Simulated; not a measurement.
Single-point calculation of Ti$_{27}$SiO$_{27}$ (part 3 of 3)

Continued. System: Ti$_{27}$SiO$_{27}$ (defect cell, 55 atoms in the cell). Method: DFT PBE, scalar-relativistic, plane waves, PAW, spin-polarised; cutoff 420 eV, 3×3×2 k-mesh, Gaussian smearing of 0.05 eV, collinear spins. The structure derives from a Materials Project entry.

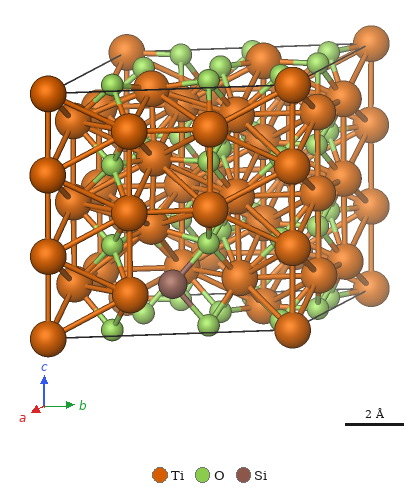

Figure 1. The structure (ball-and-stick view of the cell of the calculation, seen slightly off an axis). An atom can appear more than once, as a periodic image.

**Output, continued**
```
  k-point 9 ↓: bands = ["-42.0664", "-41.9909", "-41.9090", "-41.8734", "-41.8683", "-41.8532", "-41.8363", "-41.8317", "-41.8223", "-41.8164", ... 91 levels left out ..., "-17.2899", "-17.2562", "-17.2500", "-17.1572", "-17.1485", "-16.9172", "-16.4520", "-5.6547", "-5.4392", "-5.2198", "-5.1623", "-5.0312", "-5.0246", "-4.8132", "-4.7784", "-4.7288", "-4.6965", "-4.6534", "-4.6041", "-4.5552", "-4.5367", "-4.4886", "-4.4730", "-4.4637", "-4.4111", "-4.3945", "-4.3913", "-4.3718", "-4.3378",
      "-4.3227", "-4.2968", "-4.2734", "-4.2297", "-4.2206", "5.6502", "7.3039", "7.3343", "7.4342", "7.4711", "7.5002", "7.5428", "7.5619", "7.6373", "7.7558", "7.7596", "7.8803", "7.9328", "7.9552", "8.0440", "8.0443", "8.0953", "8.1217", "8.1373", "8.1842", "8.1858", "8.2679", "8.3184", "8.4224", "8.4344", "8.4524", "8.5097", "8.5389", "8.6109", "8.6249", "8.6373", "8.6916", "8.7129", "8.8182", "8.9624",
      "9.0588", "9.0796", "9.1657", "9.2265", "9.2538", "9.2715", "9.3211", "9.3371", "9.3491", "9.3849", "9.3948", "9.4325", "9.4499", "9.4654", "9.4863", "9.4890", "9.5187", "9.5557", "9.5614", "9.5943", "9.6377", "9.6805", "9.7053", "9.7362", "9.7494", "9.9945", "10.0638", "10.1320", "10.1332", "10.1476", "10.2416", "10.3876", "10.4618", "10.5158", "10.5417", "10.5513", "10.6153", "10.6247", "10.6784", "10.7062",
      "10.7106", "10.7649", "10.8223", "10.8993", "10.9089", "10.9618", "12.0068", "13.5557", "14.0435", "14.1562", "14.2419", "14.2851", "14.3049", "14.3865", "14.4021", "14.4084", "14.5087", "14.6579", "14.6907", "14.7618", "14.8028", "14.8419", "14.8510", "14.8978", "14.9349", "14.9723", "15.0149", "15.0829", "15.1387", "15.2512", "15.4658", "15.5864", "15.8505", "15.8853", "16.3150", "16.4255", "16.5520", "16.5645", "16.6040", "16.6925",
      "16.7075", "16.8270", "16.8338", "16.8820", "16.9302", "16.9440", "17.0118", "17.0789", "17.0987", "17.1171", "17.1924", "17.2306", "17.2693", "17.2743", "17.2960", "17.3330", "17.3510", "17.3750", "17.4124", "17.4393", "17.4694", "17.4721", "17.4831", "17.5362", "17.5399", "17.5673", "17.5714", "17.6037", "17.6222", "17.6753", "17.6989", "17.7211", "17.7524", "17.7568", "17.7835", "17.8115", "17.8400", "17.8431", "17.8742", "17.8875",
      "17.9169", "17.9493", "17.9794", "18.0127", "18.0331", "18.0373", "18.0708", "18.0721", "18.1084", "18.1188", "18.1326"]
--- Löwdin populations: 55 sites ---
  site symbol       q [e]    m [muB]
     0     Ti     11.1555    -0.0000
     1     Ti     11.1989     0.0000
     2     Ti     11.1992     0.0000
     3     Ti     11.2208    -0.0000
     4     Ti     11.1980     0.0000
     5     Ti     11.1982     0.0000
     6     Ti     11.2181    -0.0000
     7     Ti     11.2094    -0.0000
     8     Ti     11.2090    -0.0000
     9     Ti     11.3031     0.0000
    10     Ti     11.1982     0.0000
    11     Ti     11.1983     0.0000
    12     Ti     11.1641     0.0000
    13     Ti     11.2079     0.0000
    14     Ti     11.2083     0.0000
    15     Ti     11.1788    -0.0000
    16     Ti     11.2107    -0.0000
    17     Ti     11.2104    -0.0000
    18     Ti     11.3789     0.0000
    19     Ti     11.3791     0.0000
    20     Ti     11.3857     0.0000
    21     Ti     11.3655     0.0000
    22     Ti     11.3655     0.0000
    23     Ti     11.3789    -0.0000
    24     Ti     11.4689     0.0000
    25     Ti     11.4690     0.0000
    26     Ti     11.4488    -0.0000
    27      O      6.6403    -0.0000
    28      O      6.6405    -0.0000
    29      O      6.6342    -0.0000
    30      O      6.6427    -0.0000
    31      O      6.6426    -0.0000
    32      O      6.6412     0.0000
    33      O      6.6283    -0.0000
    34      O      6.6281    -0.0000
    35      O      6.6355    -0.0000
    36      O      6.6176    -0.0000
    37      O      6.6177    -0.0000
    38      O      6.6244    -0.0000
    39      O      6.6452     0.0000
    40      O      6.6452     0.0000
    41      O      6.6393     0.0000
    42      O      6.6477     0.0000
    43      O      6.6480     0.0000
    44      O      6.6417     0.0000
    45      O      6.6287    -0.0000
    46      O      6.6287    -0.0000
    47      O      6.6280    -0.0000
    48      O      6.6464    -0.0000
    49      O      6.6462    -0.0000
    50      O      6.6384     0.0000
    51      O      6.6551     0.0000
    52      O      6.6550     0.0000
    53      O      6.6435     0.0000
    54     Si      3.7332     0.0000
  spilling = 0.005528 (of n_electrons = 490.000000)
--- Bader charges: 55 sites ---
  site symbol  charge [e]  shift [e]    m [muB]
     0     Ti      1.5450     0.0005     0.0000
     1     Ti      1.4839     0.0002     0.0000
     2     Ti      1.4831     0.0002     0.0000
     3     Ti      1.4160     0.0000     0.0000
     4     Ti      1.4971     0.0005     0.0000
     5     Ti      1.4967     0.0005     0.0000
     6     Ti      1.4202     0.0004     0.0000
     7     Ti      1.4448     0.0001     0.0000
     8     Ti      1.4455     0.0001     0.0000
     9     Ti      1.2450     0.0025     0.0000
    10     Ti      1.4887     0.0003     0.0000
    11     Ti      1.4882     0.0003     0.0000
    12     Ti      1.5176     0.0001     0.0000
    13     Ti      1.4507     0.0003     0.0000
    14     Ti      1.4493     0.0003     0.0000
    15     Ti      1.4779     0.0000     0.0000
    16     Ti      1.4691     0.0003     0.0000
    17     Ti      1.4704     0.0003     0.0000
    18     Ti      1.0881     0.0017     0.0000
    19     Ti      1.0915     0.0017     0.0000
    20     Ti      1.0831     0.0018     0.0000
    21     Ti      1.1682     0.0020     0.0000
    22     Ti      1.1681     0.0020     0.0000
    23     Ti      1.1285     0.0019     0.0000
    24     Ti      0.8447     0.0075     0.0000
    25     Ti      0.8449     0.0075     0.0000
    26     Ti      1.0793     0.0015     0.0000
    27      O     -1.3215     0.0007     0.0000
    28      O     -1.3214     0.0007     0.0000
    29      O     -1.3396     0.0008     0.0000
    30      O     -1.3359     0.0009     0.0000
    31      O     -1.3359     0.0009     0.0000
    32      O     -1.3381     0.0005     0.0000
    33      O     -1.3460     0.0009     0.0000
    34      O     -1.3461     0.0009     0.0000
    35      O     -1.3441     0.0008     0.0000
    36      O     -1.3365     0.0012     0.0000
    37      O     -1.3365     0.0012     0.0000
    38      O     -1.3379     0.0009     0.0000
    39      O     -1.3439     0.0007     0.0000
    40      O     -1.3440     0.0007     0.0000
    41      O     -1.3393     0.0007     0.0000
    42      O     -1.3228     0.0003     0.0000
    43      O     -1.3226     0.0003     0.0000
    44      O     -1.3389     0.0005     0.0000
    45      O     -1.3366     0.0008     0.0000
    46      O     -1.3365     0.0008     0.0000
    47      O     -1.3421     0.0009     0.0000
    48      O     -1.3508     0.0006     0.0000
    49      O     -1.3509     0.0006     0.0000
    50      O     -1.3441     0.0007     0.0000
    51      O     -1.4331     0.0039     0.0000
    52      O     -1.4330     0.0039     0.0000
    53      O     -1.3412     0.0005     0.0000
    54     Si      0.5334     0.0235     0.0000
  estimated error of the sums over rays = 9.3e-4 e
```

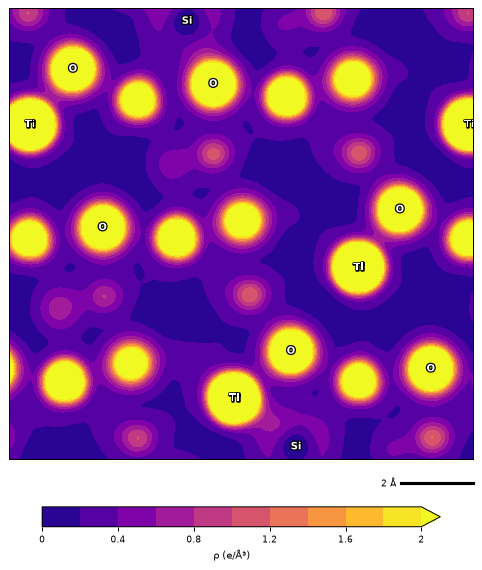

Figure 2. Valence pseudo-density on the (111) plane of the calculation cell. The section cuts through Ti, O and Si sites. Si–O (1.90 Å): ρ at the midpoint is about 0.68 e/Å³. Ti–O (1.98 Å): ρ is about 0.65 e/Å³ halfway. Ti–O (2.05 Å): ρ is about 0.55 e/Å³ halfway. Away from the nuclei the density in this plane falls to 0.08 e/Å³ at its lowest. In a PAW calculation such maps are meaningful between the atoms, not at the nuclei.

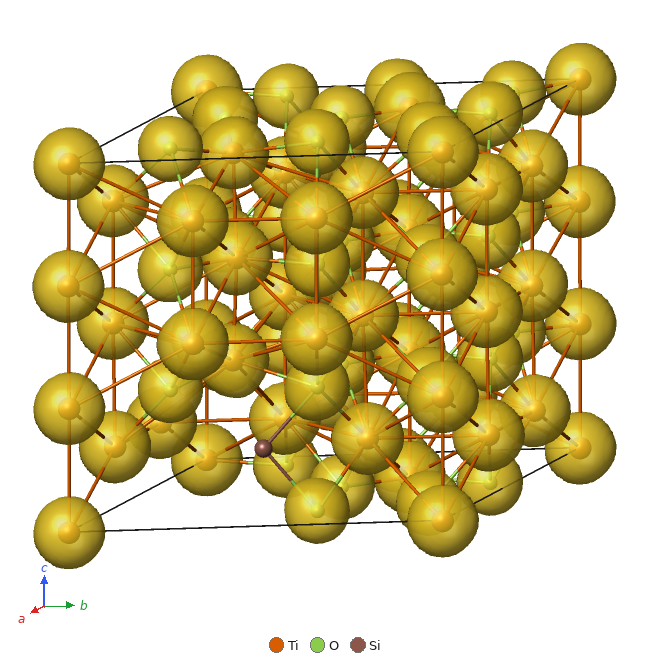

Figure 3. Isosurface of the valence electron density at 1 e/Å³ (yellow), seen slightly off an axis. Sticks mark near contacts. The outline is the calculation cell. At this value the density breaks into separate islands; it holds about 70 % of the electrons treated as valence (semicore included). It is pinched off along the Si–O (1.90 Å), Ti–O (1.93 Å), Ti–Ti (2.43 Å) and Ti–O (1.97 Å) contacts. On the grid the lowest density along these lines, outside the cores, is 0.49 e/Å³ (Si–O, 1.90 Å), 0.75 e/Å³ (Ti–O, 1.93 Å), 0.41 e/Å³ (Ti–Ti, 2.43 Å) and 0.69 e/Å³ (Ti–O, 1.97 Å).

This output came from the following input.

**The input**
```yaml
crystal:
  lattice:
    - [7.483632, 4.320677, 0.0]
    - [-7.483632, 4.320677, 0.0]
    - [0.0, 0.0, 8.61994]
  atoms:
    - { symbol: Ti, position: [0.0067647245, 0.3393396217, 0.1666675136], spin: 0.2 }
    - { symbol: Ti, position: [0.0030571818, 0.3339497475, 0.5003264806] }
    - { symbol: Ti, position: [0.0031582094, 0.3339790451, 0.833282698] }
    - { symbol: Ti, position: [0.3381644038, 0.0036255029, 0.1668521758] }
    - { symbol: Ti, position: [0.3298674113, -0.0063242356, 0.5043975822] }
    - { symbol: Ti, position: [0.3298841512, -0.0062512246, 0.8291641162] }
    - { symbol: Ti, position: [0.6672841389, 0.6782624074, 0.1669484215] }
    - { symbol: Ti, position: [0.6685060504, 0.6653420546, 0.5002838828] }
    - { symbol: Ti, position: [0.6684218335, 0.665276423, 0.8334053065] }
    - { symbol: Ti, position: [0.0422144677, 0.7012310215, 0.1668562441], spin: 0.2 }
    - { symbol: Ti, position: [0.0012390162, 0.6641039317, 0.5029046704] }
    - { symbol: Ti, position: [0.0013283731, 0.6641529318, 0.8308772265] }
    - { symbol: Ti, position: [0.3351156335, 0.3347173288, 0.1668312775] }
    - { symbol: Ti, position: [0.3286857361, 0.332189994, 0.501614813] }
    - { symbol: Ti, position: [0.3286786003, 0.3320979827, 0.8319411414] }
    - { symbol: Ti, position: [0.6717317803, 0.003615747, 0.1667860124] }
    - { symbol: Ti, position: [0.6700229576, -0.0023019026, 0.5010119684] }
    - { symbol: Ti, position: [0.6700442575, -0.0022926252, 0.8325954558] }
    - { symbol: Ti, position: [0.0024970376, 0.0021902338, -0.0012289608] }
    - { symbol: Ti, position: [0.002464647, 0.0023259543, 0.3349254373] }
    - { symbol: Ti, position: [-0.0006152573, -0.0010507472, 0.6667750482] }
    - { symbol: Ti, position: [0.3413663559, 0.6705737037, -0.0024456047] }
    - { symbol: Ti, position: [0.3412746096, 0.6706880232, 0.3361845368] }
    - { symbol: Ti, position: [0.3364172721, 0.6658006408, 0.6668751515] }
    - { symbol: Ti, position: [0.642318233, 0.308576796, -0.0522556077], spin: 0.2 }
    - { symbol: Ti, position: [0.6423332035, 0.30870393, 0.3858506685], spin: 0.2 }
    - { symbol: Ti, position: [0.6632703001, 0.3265346935, 0.666738091] }
    - { symbol: O, position: [0.0820188894, 0.542134351, -0.0026033577] }
    - { symbol: O, position: [0.0819063137, 0.5420213096, 0.3363929667] }
    - { symbol: O, position: [0.0732437526, 0.5341765922, 0.6668676141] }
    - { symbol: O, position: [0.3910110307, 0.1955175914, -0.0059659032] }
    - { symbol: O, position: [0.3910393977, 0.195570244, 0.3396031462] }
    - { symbol: O, position: [0.3969106607, 0.1968279634, 0.6666618277] }
    - { symbol: O, position: [0.7393464211, 0.8685879872, -0.000876344] }
    - { symbol: O, position: [0.7393312374, 0.8687292566, 0.3345656436] }
    - { symbol: O, position: [0.7373752602, 0.8651309551, 0.6668397136] }
    - { symbol: O, position: [0.1352328716, 0.8709563755, -0.009905465] }
    - { symbol: O, position: [0.1352452239, 0.8710121139, 0.3435795255] }
    - { symbol: O, position: [0.1293036065, 0.8654702822, 0.666798655] }
    - { symbol: O, position: [0.4674075435, 0.5349364464, 0.0002758836] }
    - { symbol: O, position: [0.467309479, 0.5349825623, 0.3334692099] }
    - { symbol: O, position: [0.4658095415, 0.5336987919, 0.6668303539] }
    - { symbol: O, position: [0.8009974346, 0.1995521998, -0.0059955116] }
    - { symbol: O, position: [0.8010705593, 0.1998573179, 0.339352075] }
    - { symbol: O, position: [0.80166568, 0.1993950178, 0.6667749338] }
    - { symbol: O, position: [0.1324385664, 0.2648195027, 0.0016634787] }
    - { symbol: O, position: [0.1324477346, 0.2648845414, 0.3318922534] }
    - { symbol: O, position: [0.1309595508, 0.262540778, 0.6667577182] }
    - { symbol: O, position: [0.4686991775, 0.9337946305, -0.0011377131] }
    - { symbol: O, position: [0.4687978074, 0.93386786, 0.3347644609] }
    - { symbol: O, position: [0.4660767146, 0.927436815, 0.666845651] }
    - { symbol: O, position: [0.8009695075, 0.5933237268, -0.0010332578] }
    - { symbol: O, position: [0.8010312786, 0.5933796433, 0.3346563913] }
    - { symbol: O, position: [0.7982609598, 0.5931688183, 0.6668956771] }
    - { symbol: Si, position: [0.7681663128, 0.4365123361, 0.1667809587], spin: 0.2 }
magnetization:
  spin_polarized: true
basis:
  ecutwfc: 420
  fft_grid_basis: typed
kpoints:
  mp_grid: { grid: [3, 3, 2] }
hamiltonian:
  xc: pbe
  pseudopotentials: { kind: paw }
scf:
  occupations: { method: gaussian, width: 0.05 }
output:
  forces: true
  stress: false
  eigenvalues: true
  bader: true
  write_density: true
  volumetric_format: npy
  populations: true
```

Command:
```bash
dft run input.yaml --threads 8 --pin off --max-ram 16384MiB --backend cpu --events-out ev --progress --plain --runs-dir out
```

**Key numbers**

```json
{"quantity": "outcome", "value": "converged"}
{"quantity": "electrons treated", "value": "490"}
{"quantity": "free energy", "value": "−83510.5396 eV"}
{"quantity": "Fermi energy", "value": "16.316 eV"}
{"quantity": "gap on the k-point mesh", "value": "none (metallic)"}
{"quantity": "net moment of the cell", "value": "0.00 μB"}
{"quantity": "integrated absolute moment", "value": "0.00 μB"}
{"quantity": "largest force (length of the vector)", "value": "0.029 eV/Å"}
{"quantity": "hardware", "value": "8 threads of Intel Xeon (Sapphire Rapids), 32 GiB of memory available, shared host"}
{"quantity": "wall time", "value": "4.9 min (CPU time 37 min)"}
{"quantity": "peak memory", "value": "7.1 GiB"}
```

Warnings of the run: starting moments were lost or changed.
